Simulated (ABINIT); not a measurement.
# TiCo: hubbard response calculation (part 3 of 3)

TiCo (2 atoms in the cell); Kohn-Sham DFT of a periodic cell, LDA, DFT+U, JTH PAW LDA v2.0, spin-polarised (ABINIT 10.8.3); cutoff 813.62 eV, 4×4×4 k-mesh, cold smearing of 0.02 eV, collinear spins. The structure derives from a Materials Project entry.

Geometry of the input (Å; fractional positions):
```
2.9861  0.0000  0.0000
0.0000  2.9861  0.0000
0.0000  0.0000  2.9861
Co 0.5000  0.5000  0.5000
Ti 0.0000  0.0000  0.0000
```

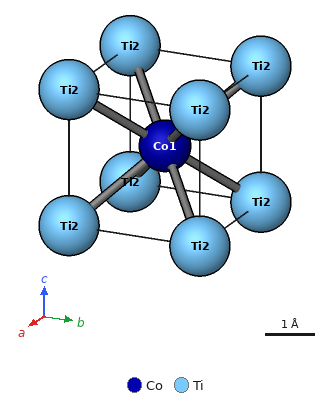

**Figure 1.** The structure as given in the input (ball-and-stick view of the cell of the calculation, seen at an oblique angle; atoms are numbered from 1 in the order of the input). An atom can appear more than once, as a periodic image.

## What the program printed, continued
```
 ---------- calculate U, (J) end --------------

================================================================================

 ----iterations are completed or convergence reached----

 Mean square residual over all n,k,spin=   15.909E-14; max=  10.846E-13
 reduced coordinates (array xred) for    2 atoms
       0.500000000000      0.500000000000      0.500000000000
       0.000000000000      0.000000000000      0.000000000000
 rms dE/dt=  1.8273E-08; max dE/dt=  2.3585E-08; dE/dt below (all hartree)
    1       0.000000009388     -0.000000010161     -0.000000003837
    2      -0.000000032439      0.000000023585      0.000000013739

 cartesian coordinates (angstrom) at end:
    1      1.49305549500000     1.49305549500000     1.49305549500000
    2      0.00000000000000     0.00000000000000     0.00000000000000

 cartesian forces (hartree/bohr) at end:
    1     -0.00000000370615     0.00000000299013     0.00000000155730
    2      0.00000000370615    -0.00000000299013    -0.00000000155730
 frms,max,avg= 2.8926114E-09 3.7061467E-09   2.042E-09 -1.189E-09 -8.774E-10 h/b

 cartesian forces (eV/Angstrom) at end:
    1     -0.00000019057772     0.00000015375874     0.00000008007976
    2      0.00000019057772    -0.00000015375874    -0.00000008007976
 frms,max,avg= 1.4874406E-07 1.9057772E-07   1.050E-07 -6.116E-08 -4.512E-08 e/A
 length scales=  5.642931952663  5.642931952663  5.642931952663 bohr
              =  2.986110990000  2.986110990000  2.986110990000 angstroms
 Fermi (or HOMO) energy (hartree) =   0.40115   Average Vxc (hartree)=  -0.44884
 Magnetization (Bohr magneton)=  3.75000034E-01
 Total spin up =  1.46875000E+01   Total spin down =  1.43125000E+01
 Eigenvalues (hartree) for nkpt=  36  k points, SPIN UP:
 kpt#   1, nband= 20, wtk=  0.01563, kpt=  0.0000  0.0000  0.0000 (reduced coord)
  -3.07231   -1.73779   -1.73779   -1.73779   -1.67757   -0.81063   -0.81063   -0.81063
   0.11963    0.25761    0.25761    0.34219    0.34219    0.34219    0.42485    0.42485
   0.50041    0.50041    0.50041    0.72855
      occupation numbers for kpt#   1
   1.00000    1.00000    1.00000    1.00000    1.00000    1.00000    1.00000    1.00000
   1.00000    1.00000    1.00000    1.00000    1.00000    1.00000    0.00000    0.00000
   0.00000    0.00000    0.00000    0.00000
 prteigrs : prtvol=0 or 1, do not print more k-points.

 Eigenvalues (hartree) for nkpt=  36  k points, SPIN DOWN:
 kpt#   1, nband= 20, wtk=  0.01563, kpt=  0.0000  0.0000  0.0000 (reduced coord)
  -3.05091   -1.71705   -1.71705   -1.71705   -1.68110   -0.81416   -0.81416   -0.81416
   0.11975    0.26714    0.26714    0.35442    0.35442    0.35442    0.43257    0.43257
   0.49991    0.49991    0.49991    0.72922
      occupation numbers for kpt#   1
   1.00000    1.00000    1.00000    1.00000    1.00000    1.00000    1.00000    1.00000
   1.00000    1.00000    1.00000    1.00000    1.00000    1.00000    0.00000    0.00000
   0.00000    0.00000    0.00000    0.00000
 prteigrs : prtvol=0 or 1, do not print more k-points.

--- !EnergyTerms
iteration_state     : {dtset: 2, }
comment             : Components of total free energy in Hartree
kinetic             :  1.96344563264387E+01
hartree             :  5.00440649994197E+01
xc                  : -6.40821234358676E+00
Ewald energy        : -1.37848524263372E+02
psp_core            :  6.37035249788802E+00
local_psp           : -1.61886094706346E+02
PAW spherical_terms :  2.47964149270284E+01
internal            : -2.05297542562530E+02
'-kT*entropy'       : -1.95956739606949E-05
total_energy        : -2.05297562158204E+02
total_energy_eV     : -5.58643125924518E+03
...

--- !EnergyTermsDC
iteration_state     : {dtset: 2, }
comment             : '"Double-counting" decomposition of free energy'
band_energy         : -2.06724633153506E+01
Ewald energy        : -1.37848524263372E+02
psp_core            :  6.37035249788802E+00
xc_dc               : -4.86640287041004E+01
PAW spherical_terms : -4.47015390690586E+00
internal            : -2.05284817691841E+02
'-kT*entropy'       : -1.95956739606949E-05
total_energy_dc     : -2.05284837287515E+02
total_energy_dc_eV  : -5.58608499787393E+03
...

--- !EnergyTermsWithPAWCore
iteration_state     : {dtset: 2, }
comment             : 'Components of total free energy, including PAW core contributions'
Total energy        : -2.24315437209122E+03
Total energy DC     : -2.24314164722053E+03
Total energy (eV)   : -6.10393400283351E+04
Total energy DC (eV): -6.10389937669639E+04
...

 Cartesian components of stress tensor (hartree/bohr^3)
  sigma(1 1)=  4.88752971E-04  sigma(3 2)= -1.54090882E-10
  sigma(2 2)=  4.88753274E-04  sigma(3 1)= -7.14812479E-11
  sigma(3 3)=  4.88753032E-04  sigma(2 1)=  1.40874802E-11

-Cartesian components of stress tensor (GPa)         [Pressure= -1.4380E+01 GPa]
- sigma(1 1)=  1.43796089E+01  sigma(3 2)= -4.53351026E-06
- sigma(2 2)=  1.43796178E+01  sigma(3 1)= -2.10305092E-06
- sigma(3 3)=  1.43796106E+01  sigma(2 1)=  4.14467976E-07

================================================================================
== DATASET  3 ==================================================================

--- !DatasetInfo
iteration_state: {dtset: 3, }
dimensions: {natom: 2, nkpt: 36, mband: 20, nsppol: 2, nspinor: 1, nspden: 2, mpw: 1420, }
cutoff_energies: {ecut:  29.9, pawecutdg:  51.9, }
electrons: {nelect:   2.90000000E+01, charge:   0.00000000E+00, occopt:   4.00000000E+00, tsmear:   7.34986444E-04, }
meta: {optdriver: 0, ionmov: 0, optcell: 0, iscf: 17, paral_kgb: 0, }
...

 Exchange-correlation functional for the present dataset will be:
  LDA: Perdew-Wang 92 LSD fit to Ceperley-Alder data - ixc=7
  J.P.Perdew and Y.Wang, PRB 45, 13244 (1992)

 Real(R)+Recip(G) space primitive vectors, cartesian coordinates (Bohr,Bohr^-1):
 R(1)=  5.6429320  0.0000000  0.0000000  G(1)=  0.1772128  0.0000000  0.0000000
 R(2)=  0.0000000  5.6429320  0.0000000  G(2)=  0.0000000  0.1772128  0.0000000
 R(3)=  0.0000000  0.0000000  5.6429320  G(3)=  0.0000000  0.0000000  0.1772128
 Unit cell volume ucvol=  1.7968608E+02 bohr^3
 Angles (23,13,12)=  9.00000000E+01  9.00000000E+01  9.00000000E+01 degrees

 Coarse grid specifications (used for wave-functions):

 getcut: wavevector=  0.0000  0.0000  0.0000  ngfft=  30  30  30
         ecut(hartree)=     29.900   => boxcut(ratio)=   2.15981

 Fine grid specifications (used for densities):

 getcut: wavevector=  0.0000  0.0000  0.0000  ngfft=  40  40  40
         ecut(hartree)=     51.900   => boxcut(ratio)=   2.18578
--------------------------------------------------------------------------------

-inwffil : will read wavefunctions from disk file runi_DS3_WFK

 ******************************************
 DFT+U Method used: FLL
 ******************************************

================================================================================

--- !BeginCycle
iteration_state: {dtset: 3, }
solver: {iscf: 17, nstep: 120, nline: 4, wfoptalg: 10, }
tolerances: {tolvrs: 1.00E-09, }
...

     iter   Etot(hartree)      deltaE(h)  residm     nres2   difmagsph maxmagsph
 ETOT  1  -205.27223125860    -2.053E+02 1.221E-06 2.692E-01 5.271E-01 5.271E-01
 ETOT  2  -205.27403204631    -1.801E-03 2.089E-05 4.275E+00 4.022E-02 4.869E-01
 ETOT  3  -205.27204007836     1.992E-03 9.322E-04 1.075E-02 3.201E-02 5.189E-01
 ETOT  4  -205.27211423709    -7.416E-05 2.213E-05 2.421E-03 1.526E-03 5.204E-01
 ETOT  5  -205.27211417743     5.965E-08 1.187E-07 2.723E-03 4.328E-04 5.209E-01
 ETOT  6  -205.27211244258     1.735E-06 4.651E-07 1.039E-04 9.577E-05 5.208E-01
 ETOT  7  -205.27211244630    -3.713E-09 3.863E-08 1.879E-05 4.669E-05 5.209E-01
 ETOT  8  -205.27211245699    -1.069E-08 1.533E-09 1.288E-05 1.724E-04 5.211E-01
 ETOT  9  -205.27211246415    -7.162E-09 1.004E-09 1.366E-05 1.460E-04 5.212E-01
 ETOT 10  -205.27211245758     6.569E-09 1.120E-09 3.974E-06 1.057E-04 5.213E-01
 ETOT 11  -205.27211245653     1.047E-09 2.495E-11 2.980E-06 1.725E-05 5.213E-01
 ETOT 12  -205.27211245357     2.960E-09 1.014E-09 1.772E-08 7.335E-05 5.214E-01
 ETOT 13  -205.27211245368    -1.042E-10 1.042E-11 8.377E-09 7.688E-06 5.214E-01
 ETOT 14  -205.27211245368     1.251E-12 4.860E-12 7.037E-10 4.521E-06 5.214E-01

 At SCF step   14       nres2   =  7.04E-10 < tolvrs=  1.00E-09 =>converged.

 Cartesian components of stress tensor (hartree/bohr^3)
  sigma(1 1)=  4.86303284E-04  sigma(3 2)= -6.91986645E-10
  sigma(2 2)=  4.86303789E-04  sigma(3 1)= -3.79425826E-10
  sigma(3 3)=  4.86304077E-04  sigma(2 1)= -5.07406764E-11

--- !ResultsGS
iteration_state: {dtset: 3, }
comment   : Summary of ground state results
lattice_vectors:
- [  5.6429320,   0.0000000,   0.0000000, ]
- [  0.0000000,   5.6429320,   0.0000000, ]
- [  0.0000000,   0.0000000,   5.6429320, ]
lattice_lengths: [   5.64293,    5.64293,    5.64293, ]
lattice_angles: [ 90.000,  90.000,  90.000, ] # degrees, (23, 13, 12)
lattice_volume:   1.7968608E+02
convergence: {deltae:  1.251E-12, res2:  7.037E-10, residm:  4.860E-12, diffor: null, }
etotal    :  -2.05272112E+02
entropy   :   0.00000000E+00
fermie    :   4.01578364E-01
cartesian_stress_tensor: # hartree/bohr^3
- [  4.86303284E-04,  -5.07406764E-11,  -3.79425826E-10, ]
- [ -5.07406764E-11,   4.86303789E-04,  -6.91986645E-10, ]
- [ -3.79425826E-10,  -6.91986645E-10,   4.86304077E-04, ]
pressure_GPa:  -1.4308E+01
xred      :
- [  5.0000E-01,   5.0000E-01,   5.0000E-01, Co]
- [  0.0000E+00,   0.0000E+00,   0.0000E+00, Ti]
cartesian_forces: # hartree/bohr
- [  8.53220563E-10,  -4.46592884E-09,   8.64477324E-10, ]
- [ -8.53220563E-10,   4.46592884E-09,  -8.64477324E-10, ]
force_length_stats: {min:   4.62815588E-09, max:   4.62815588E-09, mean:   4.62815588E-09, }
...

 Integrated electronic and magnetization densities in atomic spheres:
 ------------------------------------------------------------------------------------------------------------
 Radius=ratsph(iatom), smearing ratsm=  0.0000. Diff(up-dn)=approximate z local magnetic moment.
    Atom    Radius    up_density   dn_density  Total(up+dn)  Diff(up-dn)
    1 Co   2.10903     8.053743     7.532336     15.586079     0.521407
    2 Ti   2.30803     5.054411     5.165698     10.220110    -0.111287
 ------------------------------------------------------------------------------------------------------------
  Sum:                13.108154    12.698034     25.806188     0.410120
 Total magnetization (from the atomic spheres):                0.410120
 Total magnetization (exact up - dn):                          0.374991

 ---------- DFT+U DATA ---------------------------------------------------

 ====== For Atom     1, occupations for correlated orbitals. lpawu =   2

 Atom   1. Occ. for lpawu and for spin  1 =   3.71545
 Atom   1. Occ. for lpawu and for spin  2 =   3.20660
 => On atom   1,  local Mag. for lpawu is       -0.508848

 == Occupation matrix for correlated orbitals:

 Occupation matrix for spin  1
     0.75276   -0.00000    0.00000    0.00000    0.00000
    -0.00000    0.75276    0.00000   -0.00000    0.00000
     0.00000    0.00000    0.72858   -0.00000    0.00000
     0.00000   -0.00000   -0.00000    0.75276   -0.00000
     0.00000    0.00000    0.00000   -0.00000    0.72858

 Occupation matrix for spin  2
     0.71628   -0.00000    0.00000   -0.00000   -0.00000
    -0.00000    0.71628    0.00000   -0.00000    0.00000
     0.00000    0.00000    0.52888    0.00000   -0.00000
    -0.00000   -0.00000    0.00000    0.71628   -0.00000
    -0.00000    0.00000   -0.00000   -0.00000    0.52888

 ---------- calculate U, (J) start ----------

 All pawujat  ok and equal to   1
 macro_uj=1 and nspden=2: standard determination of Hubbard U-parameter

*********************************************************************
************************  Linear Response U  ************************

 Info printed for perturbed atom:    1

  Perturbations           Occupations
 --------------- -----------------------------
    alpha [eV]     Unscreened      Screened
 --------------- -----------------------------
   0.0000000000   6.9346857459   6.9346857459
   0.1000000000   6.8998813277   6.9220460553

                    Scalar response functions:
                    Chi0 [eV^-1]:     -0.77343
                    Chi [eV^-1]:      -0.12640

 The scalar U from the two-point regression scheme is   6.61865 eV.
*********************************************************************
*********************************************************************
Note: For more reliable linear regressions of the response
matrices, it is advised that you have more than two points.
See the LRUJ protocol for more information.

 URES      ii    nat       r_max    U(J)[eV]   U_ASA[eV]   U_inf[eV]
 URES       1      1     0.00000     1.65466     1.37180     1.24266
 URES       2      8     9.77380     5.80153     4.80976     4.35698
 URES       3     27     9.77380     6.37382     5.28422     4.78678
 URES       4     64    19.54770     6.51525     5.40147     4.89300
 URES       5    125    19.54770     6.56570     5.44330     4.93088
 URES       6    216    29.32150     6.58801     5.46179     4.94763

 ---------- calculate U, (J) end --------------

================================================================================

 ----iterations are completed or convergence reached----

 Mean square residual over all n,k,spin=   45.438E-14; max=  48.601E-13
 reduced coordinates (array xred) for    2 atoms
       0.500000000000      0.500000000000      0.500000000000
       0.000000000000      0.000000000000      0.000000000000
 rms dE/dt=  2.1916E-08; max dE/dt=  4.5742E-09; dE/dt below (all hartree)
    1      -0.000000005055     -0.000000002197     -0.000000007731
    2       0.000000004574     -0.000000052599      0.000000002026

 cartesian coordinates (angstrom) at end:
    1      1.49305549500000     1.49305549500000     1.49305549500000
    2      0.00000000000000     0.00000000000000     0.00000000000000

 cartesian forces (hartree/bohr) at end:
    1      0.00000000085322    -0.00000000446593     0.00000000086448
    2     -0.00000000085322     0.00000000446593    -0.00000000086448
 frms,max,avg= 2.6720670E-09 4.4659288E-09   4.261E-11  4.855E-09  5.055E-10 h/b

 cartesian forces (eV/Angstrom) at end:
    1      0.00000004387437    -0.00000022964729     0.00000004445321
    2     -0.00000004387437     0.00000022964729    -0.00000004445321
 frms,max,avg= 1.3740321E-07 2.2964729E-07   2.191E-09  2.497E-07  2.599E-08 e/A
 length scales=  5.642931952663  5.642931952663  5.642931952663 bohr
              =  2.986110990000  2.986110990000  2.986110990000 angstroms
 Fermi (or HOMO) energy (hartree) =   0.40158   Average Vxc (hartree)=  -0.44889
 Magnetization (Bohr magneton)=  3.75000059E-01
 Total spin up =  1.46875000E+01   Total spin down =  1.43125000E+01
 Eigenvalues (hartree) for nkpt=  36  k points, SPIN UP:
 kpt#   1, nband= 20, wtk=  0.01563, kpt=  0.0000  0.0000  0.0000 (reduced coord)
  -3.07386   -1.73930   -1.73930   -1.73930   -1.67712   -0.81019   -0.81019   -0.81019
   0.11959    0.25798    0.25798    0.34263    0.34263    0.34263    0.42523    0.42523
   0.50081    0.50081    0.50081    0.72847
      occupation numbers for kpt#   1
   1.00000    1.00000    1.00000    1.00000    1.00000    1.00000    1.00000    1.00000
   1.00000    1.00000    1.00000    1.00000    1.00000    1.00000    0.00000    0.00000
   0.00000    0.00000    0.00000    0.00000
 prteigrs : prtvol=0 or 1, do not print more k-points.

 Eigenvalues (hartree) for nkpt=  36  k points, SPIN DOWN:
 kpt#   1, nband= 20, wtk=  0.01563, kpt=  0.0000  0.0000  0.0000 (reduced coord)
  -3.05236   -1.71847   -1.71847   -1.71847   -1.68071   -0.81378   -0.81378   -0.81378
   0.11969    0.26753    0.26753    0.35492    0.35492    0.35492    0.43298    0.43298
   0.50027    0.50027    0.50027    0.72912
      occupation numbers for kpt#   1
   1.00000    1.00000    1.00000    1.00000    1.00000    1.00000    1.00000    1.00000
   1.00000    1.00000    1.00000    1.00000    1.00000    1.00000    0.00000    0.00000
   0.00000    0.00000    0.00000    0.00000
 prteigrs : prtvol=0 or 1, do not print more k-points.

--- !EnergyTerms
iteration_state     : {dtset: 3, }
comment             : Components of total free energy in Hartree
kinetic             :  1.96280099235228E+01
hartree             :  5.00249556584453E+01
xc                  : -6.40804595463154E+00
Ewald energy        : -1.37848524263372E+02
psp_core            :  6.37035249788802E+00
local_psp           : -1.61858461980751E+02
PAW spherical_terms :  2.47941962555254E+01
internal            : -2.05297517863373E+02
'-kT*entropy'       : -1.80242012035835E-05
total_energy        : -2.05297535887574E+02
total_energy_eV     : -5.58643054438492E+03
...

--- !EnergyTermsDC
iteration_state     : {dtset: 3, }
comment             : '"Double-counting" decomposition of free energy'
band_energy         : -2.06767003147409E+01
Ewald energy        : -1.37848524263372E+02
psp_core            :  6.37035249788802E+00
xc_dc               : -4.86449782038618E+01
PAW spherical_terms : -4.47224414538874E+00
internal            : -2.05272094429475E+02
'-kT*entropy'       : -1.80242012035835E-05
total_energy_dc     : -2.05272112453677E+02
total_energy_dc_eV  : -5.58573873750544E+03
...

--- !EnergyTermsWithPAWCore
iteration_state     : {dtset: 3, }
comment             : 'Components of total free energy, including PAW core contributions'
Total energy        : -2.24315434582059E+03
Total energy DC     : -2.24312892238669E+03
Total energy (eV)   : -6.10393393134749E+04
Total energy DC (eV): -6.10386475065954E+04
...

 Cartesian components of stress tensor (hartree/bohr^3)
  sigma(1 1)=  4.86303284E-04  sigma(3 2)= -6.91986645E-10
  sigma(2 2)=  4.86303789E-04  sigma(3 1)= -3.79425826E-10
  sigma(3 3)=  4.86304077E-04  sigma(2 1)= -5.07406764E-11

-Cartesian components of stress tensor (GPa)         [Pressure= -1.4308E+01 GPa]
- sigma(1 1)=  1.43075366E+01  sigma(3 2)= -2.03589500E-05
- sigma(2 2)=  1.43075514E+01  sigma(3 1)= -1.11630932E-05
- sigma(3 3)=  1.43075599E+01  sigma(2 1)= -1.49284224E-06

== END DATASET(S) ==============================================================
================================================================================

 -outvars: echo values of variables after computation  --------
            acell      5.6429319527E+00  5.6429319527E+00  5.6429319527E+00 Bohr
           etotal1    -2.0532308147E+02
           etotal2    -2.0528483729E+02
           etotal3    -2.0527211245E+02
            fcart1    -6.2971245579E-10  5.0695155592E-11  2.2809046452E-09
                       6.2971245579E-10 -5.0695155592E-11 -2.2809046452E-09
            fcart2    -3.7061466557E-09  2.9901313635E-09  1.5573033052E-09
                       3.7061466557E-09 -2.9901313635E-09 -1.5573033052E-09
            fcart3     8.5322056329E-10 -4.4659288441E-09  8.6447732395E-10
                      -8.5322056329E-10  4.4659288441E-09 -8.6447732395E-10
           strten1     4.9629610379E-04  4.9629670895E-04  4.9629633832E-04
                       5.8039741145E-11 -1.0575110036E-10 -3.6753919673E-11
           strten2     4.8875297110E-04  4.8875327423E-04  4.8875303168E-04
                      -1.5409088184E-10 -7.1481247858E-11  1.4087480172E-11
           strten3     4.8630328353E-04  4.8630378860E-04  4.8630407670E-04
                      -6.9198664524E-10 -3.7942582616E-10 -5.0740676424E-11
           xangst      1.4930554950E+00  1.4930554950E+00  1.4930554950E+00
                       0.0000000000E+00  0.0000000000E+00  0.0000000000E+00
             xred      5.0000000000E-01  5.0000000000E-01  5.0000000000E-01
                       0.0000000000E+00  0.0000000000E+00  0.0000000000E+00
 Calculation completed.
```

## Key numbers

- outcome: converged
- space group (tolerance 0.01 Å): Pm-3m (221)
- electrons treated: 29
- free energy: −5586.4316 eV
- gap on the k-point mesh: none (metallic)
- net moment of the cell: 0.38 μB
- pressure: −14.45 GPa
- largest force (length of the vector): under 0.001 eV/Å

## Remarks

Settings noted for this run: width set to 0.02 (from 0.136); ecut_ha set to 29.9 (from 26). Points of doubt noted for this run: cell small for linear response. The k-point mesh may be coarse for a cell of this size, so the results may not be converged.

Hardware: one thread of Arm Neoverse V1. The host was shared with other jobs.
